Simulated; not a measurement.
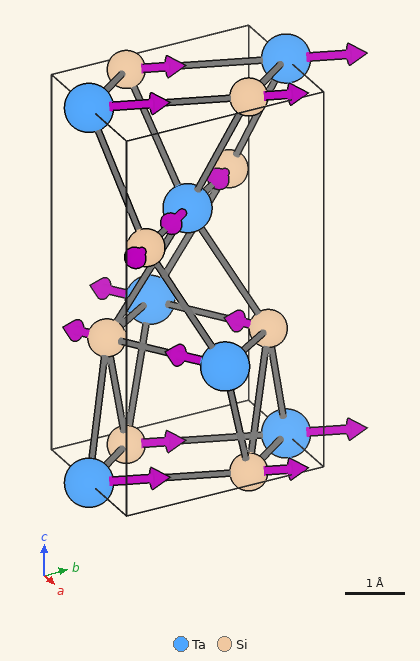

The lowest optical mode of a crystal of TaSi$_{2}$, space group P6₄22 (No. 181), at the zone centre. Displacements are drawn as purple arrows; their common scale and sign are arbitrary. The picture is a ball-and-stick view of the cell of the calculation, seen slightly off an axis.

All numbers below come from an electronic-structure code, DFT PBE, scalar-relativistic, plane waves, PAW. Set-up: plane-wave cutoff 420 eV; k-point mesh 12 × 12 × 6; occupations fermi dirac; smearing width 0.15 eV; no spin polarisation.

The frequencies depend somewhat on the k-mesh and the smearing.

Question: Is this crystal at a minimum with respect to the drawn distortion?

Answer: Yes: this softest mode has a real frequency, and so have all others here. That speaks for this wave vector alone: the rest of the zone isn't judged here. This is the B₂ mode at 105 cm⁻¹, the lowest optical level, silent by symmetry (neither infrared- nor Raman-active). Atoms of one kind move against one another, with no net shift of any sublattice; it mainly bends the Si–Ta, Si–Si bonds; the kinetic energy is shared as Ta 86 %, Si 14 %.

Timing: the PBE phonon run behind this took 14 min of wall time on one thread of Intel Xeon 6975P-C (Granite Rapids), with a peak memory of 1.7 GiB. Launch command: `dft run input.yaml --threads 1 --pin off --max-ram 2560MiB --backend cpu --events-out ev --progress --plain --runs-dir out`. The host was shared, so the time is rough. The program was a development build.
